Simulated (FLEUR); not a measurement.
# BiTeBr (P3m1) in FLEUR: notebook

Aim: see how the results for BiTeBr move with the level of theory and the settings. Levels: PBEsol, r2SCAN. Tasks: equation of state, band structure.

Everything below comes from runs of FLEUR MaX-R8.1 (later development tree). Logs are shortened: lines on timing, memory, paths and dates and some standing lists are left out, and cuts for length are marked.

**Experimental background.**

From “Strongly spin-orbit coupled two-dimensional electron gas emerging near the surface of polar semiconductors”, 2012, arxiv:1212.1552, for a bulk crystal of BiTeBr: band gap 0.6 eV (optical).

The runs below are set against these values where they give the same quantity.

**1. Starting point**

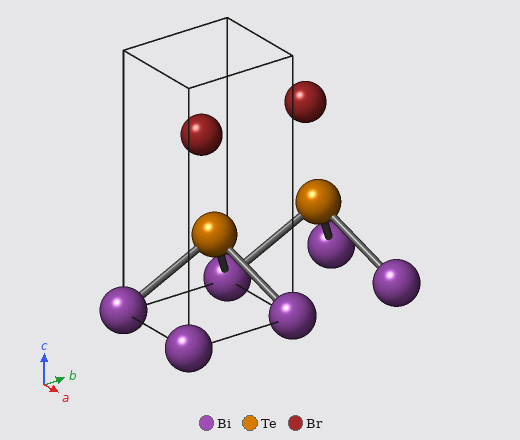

The structure, seen slightly off an axis (bismuth purple, tellurium orange, bromine red).

The cell is a database's computed one.

**2. Equation of state, PBEsol, 34.31 Å³/atom (volume scaled by 0.94)**

Input file inp.xml:

```xml
<?xml version="1.0" encoding="UTF-8" standalone="no"?>
<fleurInput fleurInputVersion="0.39">
   <comment>
      BiTeBr                                                                                              
   </comment>
   <calculationSetup>
      <cutoffs Kmax="4.1" Gmax="12.7" GmaxXC="12.7" numbands="0"/>
      <scfLoop itmax="60" minDistance="0.00001" maxIterBroyd="15" imix="Anderson" alpha="0.05" precondParam="0.0" spinf="2.0" sdNocoIR="T"/>
      <coreElectrons ctail="T" frcor="F" kcrel="0" coretail_lmax="0"/>
      <xcFunctional name="PBEs" relativisticCorrections="F"/>
      <magnetism jspins="1"/>
      <soc l_soc="F" theta="0.0" phi="0.0" spav="F"/>
      <expertModes spex="0" secvar="F"/>
      <geometryOptimization l_f="F" forcealpha="1.0" forcemix="BFGS" epsdisp="0.0005" epsforce="0.0002"/>
      <ldaU l_linMix="F" mixParam="0.05" spinf="1.0"/>
   </calculationSetup>
   <cell>
      <bzIntegration valenceElectrons="60.0" mode="hist" fermiSmearingEnergy="0.00183747">
         <kPointListSelection listName="default-1"/>
         <!-- k-points included here -->
         <xi:include xmlns:xi="http://www.w3.org/2001/XInclude" href="kpts.xml"> </xi:include>
      </bzIntegration>
      <!-- symmetry operations included here -->
      <xi:include xmlns:xi="http://www.w3.org/2001/XInclude" href="sym.xml"> </xi:include>
      <bulkLattice scale="0.9795861087">
         <bravaisMatrix>
            <row-1>    8.1440112343220274     0.0000000000000000     0.0000000000000000</row-1>
            <row-2>   -4.0720056171610137     7.0529206176137400     0.0000000000000000</row-2>
            <row-3>    0.0000000000000000     0.0000000000000000    12.8648269041862626</row-3>
         </bravaisMatrix>
      </bulkLattice>
   </cell>
   <atomSpecies>
      <species name="Bismuth (Bi)" element="Bi" atomicNumber="83">
         <mtSphere radius="2.66" gridPoints="879" logIncrement="0.015"/>
[... 34 lines left out ...]
         <electronConfig flipSpins="F">
            <coreConfig>(1s1/2) (2s1/2) (2p1/2) (2p3/2) (3s1/2) (3p1/2) (3p3/2)</coreConfig>
            <valenceConfig>(3d3/2) (3d5/2) (4s1/2) (4p1/2) (4p3/2)</valenceConfig>
            <stateOccupation state="(4p1/2)" spinUp="0.833333" spinDown="0.833333"/>
            <stateOccupation state="(4p3/2)" spinUp="1.666667" spinDown="1.666667"/>
         </electronConfig>
         <energyParameters s="4" p="4" d="4" f="4"/>
         <lo type="SCLO" l="2" n="3" eDeriv="0"/>
         <lo type="SCLO" l="2" n="3" eDeriv="1"/>
         <lo type="SCLO" l="0" n="4" eDeriv="2"/>
         <lo type="SCLO" l="1" n="4" eDeriv="2"/>
         <lo type="SCLO" l="3" n="4" eDeriv="2"/>
      </species>
   </atomSpecies>
   <atomGroups>
      <atomGroup species="Bismuth (Bi)">
         <relPos label="                   1">.0000000000 .0000000000 .0061479500</relPos>
         <force calculate="T" relaxXYZ="TTT"/>
      </atomGroup>
      <atomGroup species="Tellurium (Te)">
         <relPos label="                   2">1.000/3.000 -1.000/3.000 .2609319900</relPos>
         <force calculate="T" relaxXYZ="TTT"/>
      </atomGroup>
      <atomGroup species="Bromine (Br)">
         <relPos label="                   3">-1.000/3.000 1.000/3.000 -.2670799400</relPos>
         <force calculate="T" relaxXYZ="TTT"/>
      </atomGroup>
   </atomGroups>
   <output dos="F" band="F" slice="F">
      <checks vchk="F" cdinf="F"/>
      <bandDOS minEnergy="-.5*Htr" maxEnergy="0.5*Htr" sigma="0.015" storeEVData="T"/>
      <vacuumDOS vacdos="F" integ="F" star="F" nstars="0" locx1="0.0" locy1="0.0" locx2="0.0" locy2="0.0" nstm="0" tworkf="0.0"/>
      <unfoldingBand unfoldBand="F" supercellX="1" supercellY="1" supercellZ="1"/>
      <plotting iplot="0" polar="F">
         <plot TwoD="T" vec1="  1.0  0.0  0.0" vec2="  0.0  1.0  0.0" vec3="  0.0  0.0  1.0" zero="  0.0  0.0  0.0" file="plot"/>
      </plotting>
      <chargeDensitySlicing numkpt="0" minEigenval="0.0" maxEigenval="0.0" nnne="0" pallst="F"/>
      <specialOutput eonly="F"/>
      <moessbauerParams electricFieldGradient="T" isomerShift="T" coreHyperfine="T" valenceHyperfine="T"/>
      <magneticCircularDichroism mcd="F" energyLo="-10.0" energyUp="0.0"/>
   </output>
  <!-- We include the file relax.xml here to enable relaxations (see documentation) -->
  <xi:include xmlns:xi="http://www.w3.org/2001/XInclude" href="relax.xml"> <xi:fallback/> </xi:include>
</fleurInput>
```

Potentials or basis: all-electron, FLAPW.

Command:

```sh
inpgen -f crystal.txt -profile fastHighL
# inp.xml edited to the form shown
mpirun -n 4 fleur_MPI -pe_per_kpt 1
```

What it wrote:

```text
Welcome to FLEUR        (www.flapw.de)
      MaX-Release 8.1          (www.max-centre.eu)

 ========== k-point set info ==========
 Selected k-point list: default-1
 k-point list type: mesh
 7 x 7 x 4
 Number of k points: 28

 ------------Calculation Setup---------------------------
 Number of MPI-tasks      :            4
 Number of PE/node        :            4
 Number of OMP-threads    :            1
 Using exactly            1  PE per kpt
 k-points in parallel     :            4
 pe's per k-point         :            1
 No of k-point loops      :            7
 Using exactly            1  PE per kpt
 Eigenvalue solver        :       lapack
 Number of basis functions:          947
 Approximate size of matrices (H+S) per k-point:         0.027 GB
 --------------------------------------------------------
 Using exactly            1  PE per kpt
 Using exactly            1  PE per kpt
 Iteration:     1   Distance:       7.96781525 me/bohr^3
 Iteration:     2   Distance:       7.42968118 me/bohr^3
 Iteration:     3   Distance:       3.43913038 me/bohr^3
 Iteration:     4   Distance:       1.46880508 me/bohr^3
 Iteration:     5   Distance:       0.99720439 me/bohr^3
 Iteration:     6   Distance:       0.41095202 me/bohr^3
 Iteration:     7   Distance:       0.23575002 me/bohr^3
 Iteration:     8   Distance:       0.14070182 me/bohr^3
 Iteration:     9   Distance:       0.03686214 me/bohr^3
 Iteration:    10   Distance:       0.01763640 me/bohr^3
 Iteration:    11   Distance:       0.00520424 me/bohr^3
 Iteration:    12   Distance:       0.00079165 me/bohr^3
 Iteration:    13   Distance:       0.00069063 me/bohr^3
 Iteration:    14   Distance:       0.00023200 me/bohr^3
 Iteration:    15   Distance:       0.00004590 me/bohr^3
 Iteration:    16   Distance:       0.00004169 me/bohr^3
 Iteration:    17   Distance:       0.00002532 me/bohr^3
 Iteration:    18   Distance:       0.00000856 me/bohr^3

 ********************************************************************
 Run finished successfully
 Stop message:
   all done
 ********************************************************************
```

It took 57 s on 4 MPI ranks of AMD EPYC 9R45 (Zen 5), shared host.

What came out:

```yaml
Free_energy: -842854.7017 eV
Band_gap_on_the_k_mesh: 1.22 eV, direct
Valence_electrons_inside_the_program's_atomic_spheres: Bi 18.75; Te 19.47; Br 15.97 (radii Bi 2.66, Te 2.44, Br 2.61 bohr)
```

Caveat: spin-orbit coupling is left out, which as a rule narrows the gap of such compounds by several tenths of an eV; an odd mesh through Γ misses points on the zone boundary, where band edges often lie; this functional lacks dispersion, which binds the layers, so the pressure and a relaxed spacing across them are unreliable.

**3. Equation of state, PBEsol, 35.04 Å³/atom (volume scaled by 0.96)**

Changes to inp.xml since step 2:

```diff
@@ -24,3 +24,3 @@
       <xi:include xmlns:xi="http://www.w3.org/2001/XInclude" href="sym.xml"> </xi:include>
-      <bulkLattice scale="0.9795861087">
+      <bulkLattice scale="0.9864848297">
          <bravaisMatrix>
```

Potentials or basis: all-electron, FLAPW.

Command:

```sh
inpgen -f crystal.txt -profile fastHighL
# inp.xml edited to the form shown
mpirun -n 4 fleur_MPI -pe_per_kpt 1
```

Wall time 59 s (4 MPI ranks of AMD EPYC 9R45 (Zen 5), shared host).

The run converged. Its results:

```
Free energy                                           : -842854.7174 eV
Band gap on the k mesh                                : 1.22 eV, direct
Valence electrons inside the program's atomic spheres : Bi 18.73; Te 19.46; Br 15.96 (radii Bi 2.66, Te 2.44, Br 2.61 bohr)
```

Caveat: spin-orbit coupling is left out, which as a rule narrows the gap of such compounds by several tenths of an eV; an odd mesh through Γ misses points on the zone boundary, where band edges often lie; this functional lacks dispersion, which binds the layers, so the pressure and a relaxed spacing across them are unreliable.

**4. Equation of state, PBEsol, 35.77 Å³/atom (volume scaled by 0.98)**

Changes to inp.xml since step 3:

```diff
@@ -24,3 +24,3 @@
       <xi:include xmlns:xi="http://www.w3.org/2001/XInclude" href="sym.xml"> </xi:include>
-      <bulkLattice scale="0.9864848297">
+      <bulkLattice scale="0.9932883884">
          <bravaisMatrix>
```

Command:

```sh
inpgen -f crystal.txt -profile fastHighL
# inp.xml edited to the form shown
mpirun -n 4 fleur_MPI -pe_per_kpt 1
```

Wall time 67 s (4 MPI ranks of AMD EPYC 9R45 (Zen 5), shared host).

It converged, with:

| Quantity | Value |
| --- | --- |
| Free energy | -842854.7200 eV |
| Band gap on the k mesh | 1.22 eV, direct |
| Valence electrons inside the program's atomic spheres | Bi 18.71; Te 19.45; Br 15.95 (radii Bi 2.66, Te 2.44, Br 2.61 bohr) |

Caveat: spin-orbit coupling is left out, which as a rule narrows the gap of such compounds by several tenths of an eV; an odd mesh through Γ misses points on the zone boundary, where band edges often lie; this functional lacks dispersion, which binds the layers, so the pressure and a relaxed spacing across them are unreliable.

**5. Equation of state, PBEsol, 36.50 Å³/atom**

Changes to inp.xml since step 4:

```diff
@@ -24,3 +24,3 @@
       <xi:include xmlns:xi="http://www.w3.org/2001/XInclude" href="sym.xml"> </xi:include>
-      <bulkLattice scale="0.9932883884">
+      <bulkLattice scale="1.0000000000">
          <bravaisMatrix>
```

Command:

```sh
inpgen -f crystal.txt -profile fastHighL
# inp.xml edited to the form shown
mpirun -n 4 fleur_MPI -pe_per_kpt 1
```

Wall time 74 s (4 MPI ranks of AMD EPYC 9R45 (Zen 5), shared host).

It converged, with:

```
Free energy                                           : -842854.7110 eV
Band gap on the k mesh                                : 1.22 eV, direct
Valence electrons inside the program's atomic spheres : Bi 18.69; Te 19.44; Br 15.94 (radii Bi 2.66, Te 2.44, Br 2.61 bohr)
```

Caveat: spin-orbit coupling is left out, which as a rule narrows the gap of such compounds by several tenths of an eV; an odd mesh through Γ misses points on the zone boundary, where band edges often lie; this functional lacks dispersion, which binds the layers, so the pressure and a relaxed spacing across them are unreliable.

**6. Equation of state, PBEsol, 37.23 Å³/atom (volume scaled by 1.02)**

Changes to inp.xml since step 5:

```diff
@@ -24,3 +24,3 @@
       <xi:include xmlns:xi="http://www.w3.org/2001/XInclude" href="sym.xml"> </xi:include>
-      <bulkLattice scale="1.0000000000">
+      <bulkLattice scale="1.0066227096">
          <bravaisMatrix>
```

Potentials or basis: all-electron, FLAPW.

Command:

```sh
inpgen -f crystal.txt -profile fastHighL
# inp.xml edited to the form shown
mpirun -n 4 fleur_MPI -pe_per_kpt 1
```

Wall time 72 s (4 MPI ranks of AMD EPYC 9R45 (Zen 5), shared host).

The run converged. Its results:

```yaml
Free_energy: -842854.6917 eV
Band_gap_on_the_k_mesh: 1.22 eV, direct
Valence_electrons_inside_the_program's_atomic_spheres: Bi 18.68; Te 19.43; Br 15.94 (radii Bi 2.66, Te 2.44, Br 2.61 bohr)
```

Caveat: spin-orbit coupling is left out, which as a rule narrows the gap of such compounds by several tenths of an eV; an odd mesh through Γ misses points on the zone boundary, where band edges often lie; this functional lacks dispersion, which binds the layers, so the pressure and a relaxed spacing across them are unreliable.

**7. Equation of state, PBEsol, 37.96 Å³/atom (volume scaled by 1.04)**

Changes to inp.xml since step 6:

```diff
@@ -24,3 +24,3 @@
       <xi:include xmlns:xi="http://www.w3.org/2001/XInclude" href="sym.xml"> </xi:include>
-      <bulkLattice scale="1.0066227096">
+      <bulkLattice scale="1.0131594038">
          <bravaisMatrix>
```

Command:

```sh
inpgen -f crystal.txt -profile fastHighL
# inp.xml edited to the form shown
mpirun -n 4 fleur_MPI -pe_per_kpt 1
```

Wall time 80 s (4 MPI ranks of AMD EPYC 9R45 (Zen 5), shared host).

It converged, with:

- Free energy: -842854.6631 eV
- Band gap on the k mesh: 1.21 eV, direct
- Valence electrons inside the program's atomic spheres: Bi 18.66; Te 19.42; Br 15.93 (radii Bi 2.66, Te 2.44, Br 2.61 bohr)

Caveat: spin-orbit coupling is left out, which as a rule narrows the gap of such compounds by several tenths of an eV; an odd mesh through Γ misses points on the zone boundary, where band edges often lie; this functional lacks dispersion, which binds the layers, so the pressure and a relaxed spacing across them are unreliable.

**8. Equation of state, PBEsol, 38.69 Å³/atom (volume scaled by 1.06)**

Changes to inp.xml since step 7:

```diff
@@ -24,3 +24,3 @@
       <xi:include xmlns:xi="http://www.w3.org/2001/XInclude" href="sym.xml"> </xi:include>
-      <bulkLattice scale="1.0131594038">
+      <bulkLattice scale="1.0196128224">
          <bravaisMatrix>
```

Command:

```sh
inpgen -f crystal.txt -profile fastHighL
# inp.xml edited to the form shown
mpirun -n 4 fleur_MPI -pe_per_kpt 1
```

It took 78 s on 4 MPI ranks of AMD EPYC 9R45 (Zen 5), shared host.

Results (log left out):

| Quantity | Value |
| --- | --- |
| Free energy | -842854.6262 eV |
| Band gap on the k mesh | 1.21 eV, direct |
| Valence electrons inside the program's atomic spheres | Bi 18.65; Te 19.41; Br 15.92 (radii Bi 2.66, Te 2.44, Br 2.61 bohr) |

Caveat: spin-orbit coupling is left out, which as a rule narrows the gap of such compounds by several tenths of an eV; an odd mesh through Γ misses points on the zone boundary, where band edges often lie; this functional lacks dispersion, which binds the layers, so the pressure and a relaxed spacing across them are unreliable.

**9. Equation of state, PBEsol**

Potentials or basis: all-electron, FLAPW.

This step only gathers the single runs of the series.

Results:

```
Equilibrium volume                        : 35.56 Å³/atom
Bulk modulus at fixed shape and positions : 43 GPa
Pressure derivative of the bulk modulus   : 4.6
```

Energy against volume, from the lowest point:
```tsv
volume (Å³/atom)	energy (meV/atom)
34.310	6.13
35.040	0.87
35.770	0.00
36.500	3.00
37.230	9.46
37.960	18.99
38.690	31.29
```

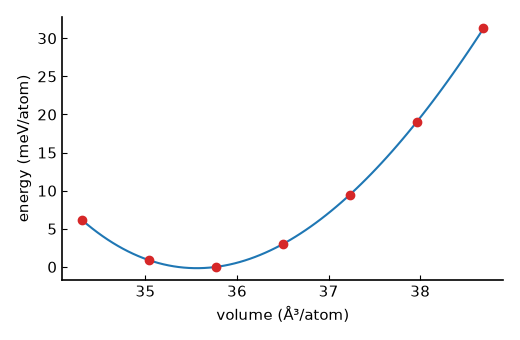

E(V) and its fit.

Caveat: the cell was scaled at fixed shape and fractional positions, which overstates the stiffness of a crystal with free parameters, most of all of layers and chains; spin-orbit coupling is left out, which moves the levels of the heavy elements; this functional lacks dispersion, which binds the layers, so the pressure and a relaxed spacing across them are unreliable.

[end of part 1 of 2]
